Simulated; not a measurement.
## ZrS2: a changed input and its effect

System: ZrS2 (P-3m1, 3 atoms in the cell).
Method of run A: DFT, PBE, plane waves, PAW, Ueff = 3 eV on Zr d, no spin polarisation.

The structure derives from a Materials Project entry. Text and figures count atoms from 1; the logs count them from 0 in places.

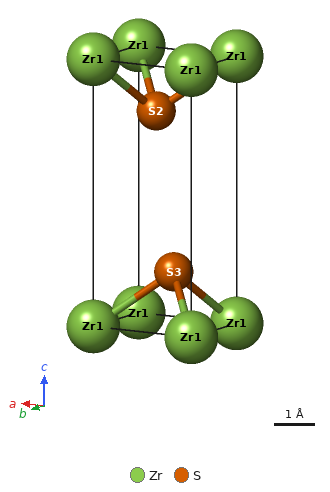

Figure 1. The input geometry (ball-and-stick view of the cell of the calculation, seen at an oblique angle; atoms are numbered from 1 in the order of the input). Near neighbours in the crystal (not all of them lie inside the picture): Zr has 6 S at 2.57 Å; S has 3 Zr at 2.57 Å.

**The input, run A**
```yaml
crystal:
  lattice:
    - [3.6852084581, 0.0, 0.0]
    - [-1.8426042291, 3.191484143, 0.0]
    - [0.0, 0.0, 6.757906782]
  atoms:
    - { symbol: Zr, position: [0.0, 0.0, 0.0] }
    - { symbol: S, position: [0.6666666667, 0.3333333333, 0.7856835638] }
    - { symbol: S, position: [0.3333333333, 0.6666666667, 0.2143164362] }
basis:
  ecutwfc: 420
kpoints:
  mp_grid: { grid: [12, 12, 6] }
hamiltonian:
  xc: pbe
  hubbard: { sites: [{ species: Zr, l: d, u_eff: 3.0 }], double_counting: amf }
scf:
  occupations: { method: gaussian, width: 0.02 }
  mixing: { algorithm: broyden, beta: 0.7 }
output:
  forces: true
  eigenvalues: true
  stress: true
```

Command:
```bash
dft run input.yaml --threads 1 --pin off --max-ram 2560MiB --backend cpu --events-out ev --progress --plain --runs-dir out
```

Hardware: 1 thread of Intel Xeon @ 2.50GHz (Skylake/Cascade Lake), 192 GiB of memory available, shared host.

**Output, shortened to warnings, some set-up lines, iterations and results (run A)**
```
Basis set: ecut = 420 eV, 1547 PW (Γ), exchange–correlation on 50×50×96 points (8 copies of the dense FFT grid, shifted against one another)
Symmetry: 12 space group operations
k-points: 100 of 864
Initial density: superposition of atomic densities (chi_scale 0.1, normalization cell, long waves of neutral atoms under a Hubbard term (reshape's long-wave potential 0.13 eV rms, cloud 2.80 Å wide))
[...]
SCF iter   1: F=—  HF=-5993.561881 eV  |F-HF|=—  |Δ(HF+E_count)|=         —  Δρ=4.07e-2  dr2=4.27e0  ethr=3.10e-3  ⟨swp⟩=6.0  Hψ=9316  notcnv=0
SCF iter   2: F=—  HF=-5992.846396 eV  |F-HF|=—  |Δ(HF+E_count)|=   7.15e-1  Δρ=1.87e-2  dr2=4.45e-1  ethr=3.10e-3  ⟨swp⟩=3.0  Hψ=3649  notcnv=0  κ⁻¹=1.0e0(r=1)
SCF iter   3: F=—  HF=-5992.772256 eV  |F-HF|=—  |Δ(HF+E_count)|=   7.41e-2  Δρ=7.88e-3  dr2=1.01e-1  ethr=1.85e-3  ⟨swp⟩=2.0  Hψ=2746  notcnv=0  κ⁻¹=5.1e-2(r=2)
SCF iter   4: F=—  HF=-5992.767485 eV  |F-HF|=—  |Δ(HF+E_count)|=   4.77e-3  Δρ=2.61e-3  dr2=9.49e-3  ethr=4.22e-4  ⟨swp⟩=2.5  Hψ=2515  notcnv=0  κ⁻¹=2.4e-3(r=3)
SCF iter   5: F=—  HF=-5992.770480 eV  |F-HF|=—  |Δ(HF+E_count)|=   3.00e-3  Δρ=8.48e-4  dr2=8.12e-4  ethr=3.95e-5  ⟨swp⟩=2.4  Hψ=2658  notcnv=0  κ⁻¹=7.2e-5(r=4)
SCF iter   6: F=—  HF=-5992.771834 eV  |F-HF|=—  |Δ(HF+E_count)|=   1.35e-3  Δρ=2.47e-4  dr2=9.63e-5  ethr=3.38e-6  ⟨swp⟩=2.0  Hψ=2745  notcnv=0  κ⁻¹=1.0e-5(r=5)
SCF iter   7: F=—  HF=-5992.771912 eV  |F-HF|=—  |Δ(HF+E_count)|=   7.73e-5  Δρ=7.81e-5  dr2=5.51e-6  ethr=4.01e-7  ⟨swp⟩=2.0  Hψ=2197  notcnv=0  κ⁻¹=1.0e-6(r=6)
SCF iter   8: F=—  HF=-5992.771924 eV  |F-HF|=—  |Δ(HF+E_count)|=   1.27e-5  Δρ=1.79e-5  dr2=2.63e-7  ethr=2.30e-8  ⟨swp⟩=2.0  Hψ=2395  notcnv=0  κ⁻¹=4.8e-8(r=7)
SCF iter   9: F=-5992.771925 eV  HF=-5992.771925 eV  |F-HF|=3.21e-8  |Δ(HF+E_count)|=   5.67e-7  Δρ=4.96e-6  dr2=2.16e-8  ethr=4.17e-10  ⟨swp⟩=6.2  Hψ=7819  notcnv=0
SCF 1 converged in 9 iterations: F = -5992.771925 eV  dr2 = 2.16e-8
SCF converged after 9 iterations
Stability not checked: this state was not tested for a lower state beside it, because the mixer in use, unlike msr1, does not test its closes by its own steps (another_mixer; see scf.mixing.algorithm and scf.lower_state_search)
Free energy (F): -5992.771925 eV
Harris-Foulkes:  -5992.771925 eV  (|F-HF|=3.21e-8)
Internal energy: -5992.771925 eV  (E = F + TS)
E sigma→0 (E₀):  -5992.771925 eV
Fermi energy:    5.676420 eV
--- Per-component energies (eV) ---
  E_band       = -210.230642
  E_kinetic    = 545.985315
  E_local      = -1710.720683  (includes V_loc(G=0)·N_el)
  E_nonlocal   = 134.571278
  E_hartree    = 637.960145
  E_xc         = -356.549474
  E_vxc        = -366.495736  (∫ρ·V_xc dr)
  E_hubbard    = -0.142211  (on-site DFT+U / exact-exchange correction)
  E_vhub       = -0.284428  (the Hubbard potential's part of the band-sum identity)
  E_paw        = -4153.830409  (= ΣΔE_a)
  E_vpaw       = -89.205951  (= ΣTr[D̂ρ^β])
  E_aug_tail   = 0.000027  (compensation charges beyond the density's cutoff)
  E_ewald      = -1090.045913
  E_smearing   = -0.000000  (= −TS)
  E_closure    = -0.000000  (closes the sum)
  Σ components = -5992.771925   (vs F -5992.771925, Δ=0.00e0)
DFT+U double counting: amf (around mean field; hamiltonian.hubbard.double_counting)
--- Forces (eV/Å), atoms counted from 1 ---
  atom   1  Zr    -0.00000000    -0.00000000     0.00000000
  atom   2  S     -0.00000000     0.00000000    -0.00219072
  atom   3  S      0.00000000    -0.00000000     0.00219072
  max |Σ_I F_I| component: 1.85e-17 eV/Å
--- Stress (GPa, compression-positive) ---
        0.428531      -0.000000      -0.000000
       -0.000000       0.428531      -0.000000
       -0.000000      -0.000000       0.027351
  P = ⅓ Tr σ = 0.2948 GPa (2.948 kbar)
Occupation matrices written to [file]
```

For run B the input was changed thus:
```diff
-  mp_grid: { grid: [12, 12, 6] }
+  mp_grid: { grid: [12, 12, 4] }
-  hubbard: { sites: [{ species: Zr, l: d, u_eff: 3.0 }], double_counting: amf }
-  mixing: { algorithm: broyden, beta: 0.7 }
```

Predict how the results change.

The total energies belong to different models, so their difference says nothing on which is more stable or more accurate. The gap on the mesh goes from 1.32 to 1.14 eV. The pressure goes from 0.29 to 0.00 GPa. The SCF takes 6 iterations against 9. The irreducible k-points go from 100 to 69. On the same kind of shared host run B took about 0.54 times as long. The two runs start from different initial densities, which also moves the count.

**Output, shortened to warnings, some set-up lines, iterations and results (run B)**
```
Basis set: ecut = 420 eV, 1547 PW (Γ), exchange–correlation on 50×50×96 points (8 copies of the dense FFT grid, shifted against one another)
Symmetry: 12 space group operations
k-points: 69 of 576
Initial density: superposition of atomic densities (neutral atoms: chi_scale 0, normalization atom), corrected by the library's trained network
[...]
SCF iter   1: F=—  HF=-5992.654066 eV  |F-HF|=—  |Δ(HF+E_count)|=         —  Δρ=1.24e-3  dr2=1.11e-3  ethr=1.77e-3  ⟨swp⟩=6.1  Hψ=6408  notcnv=0
SCF iter   2: F=—  HF=-5992.653468 eV  |F-HF|=—  |Δ(HF+E_count)|=   5.97e-4  Δρ=6.90e-4  dr2=2.65e-4  ethr=4.60e-6  ⟨swp⟩=2.3  Hψ=2378  notcnv=0
SCF iter   3: F=—  HF=-5992.653692 eV  |F-HF|=—  |Δ(HF+E_count)|=   2.24e-4  Δρ=1.88e-4  dr2=9.87e-5  ethr=1.10e-6  ⟨swp⟩=2.1  Hψ=1611  notcnv=0
SCF iter   4: F=—  HF=-5992.653673 eV  |F-HF|=—  |Δ(HF+E_count)|=   1.89e-5  Δρ=5.95e-5  dr2=1.01e-5  ethr=4.11e-7  ⟨swp⟩=2.3  Hψ=1391  notcnv=0
SCF iter   5: F=—  HF=-5992.653681 eV  |F-HF|=—  |Δ(HF+E_count)|=   7.37e-6  Δρ=2.65e-5  dr2=8.84e-7  ethr=4.20e-8  ⟨swp⟩=2.0  Hψ=1522  notcnv=0
SCF iter   6: F=-5992.653682 eV  HF=-5992.653682 eV  |F-HF|=1.67e-8  |Δ(HF+E_count)|=   1.29e-6  Δρ=7.93e-6  dr2=9.17e-8  ethr=4.17e-10  ⟨swp⟩=3.9  Hψ=4668  notcnv=0
SCF 1 converged in 6 iterations: F = -5992.653682 eV  dr2 = 9.17e-8
SCF converged after 6 iterations
Free energy (F): -5992.653682 eV
Harris-Foulkes:  -5992.653682 eV  (|F-HF|=1.67e-8)
Internal energy: -5992.653682 eV  (E = F + TS)
E sigma→0 (E₀):  -5992.653682 eV
Fermi energy:    5.578901 eV
--- Per-component energies (eV) ---
  E_band       = -210.455618
  E_kinetic    = 545.625041
  E_local      = -1709.952196  (includes V_loc(G=0)·N_el)
  E_nonlocal   = 134.502269
  E_hartree    = 637.444107
  E_xc         = -356.451398
  E_vxc        = -366.369201  (∫ρ·V_xc dr)
  E_paw        = -4153.775621  (= ΣΔE_a)
  E_vpaw       = -89.142311  (= ΣTr[D̂ρ^β])
  E_aug_tail   = 0.000027  (compensation charges beyond the density's cutoff)
  E_ewald      = -1090.045913
  E_smearing   = -0.000000  (= −TS)
  E_closure    = -0.000000  (closes the sum)
  Σ components = -5992.653682   (vs F -5992.653682, Δ=0.00e0)
--- Forces (eV/Å), atoms counted from 1 ---
  atom   1  Zr     0.00000000    -0.00000000     0.00000000
  atom   2  S     -0.00000000     0.00000000    -0.00062315
  atom   3  S      0.00000000     0.00000000     0.00062315
  max |Σ_I F_I| component: 1.85e-17 eV/Å
--- Stress (GPa, compression-positive) ---
        0.000730      -0.000000      -0.000000
       -0.000000       0.000730      -0.000000
       -0.000000      -0.000000       0.008219
  P = ⅓ Tr σ = 0.0032 GPa (0.032 kbar)
```

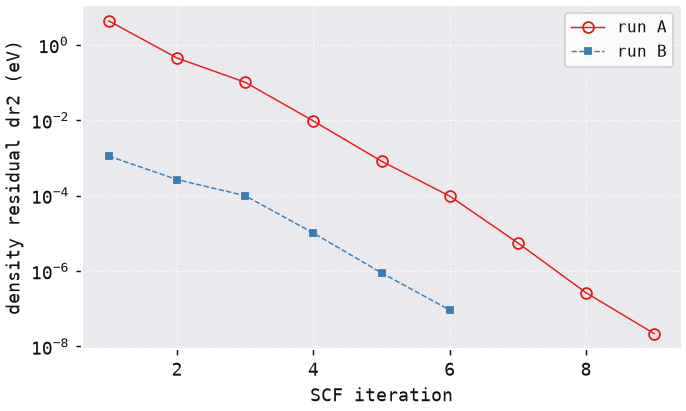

Figure 2. Convergence of the two runs: density residual dr2 against the SCF iteration. Run A takes 9 iterations in all, and run B takes 6.

**The two runs side by side**

| quantity | run A | run B |
| --- | --- | --- |
| outcome | converged | converged |
| free energy per atom (eV) | −1997.5906 | −1997.5512 |
| gap on the mesh (eV) | 1.32 | 1.14 |
| pressure (GPa) | 0.29 | 0.00 |
| largest force (eV/Å) | 0.002 | 0.001 |
| SCF iterations | 9 | 6 |
| irreducible k-points | 100 | 69 |
| plane waves at Γ | 1547 | 1547 |
| wall time (shared host) | 17 s | 9.3 s |
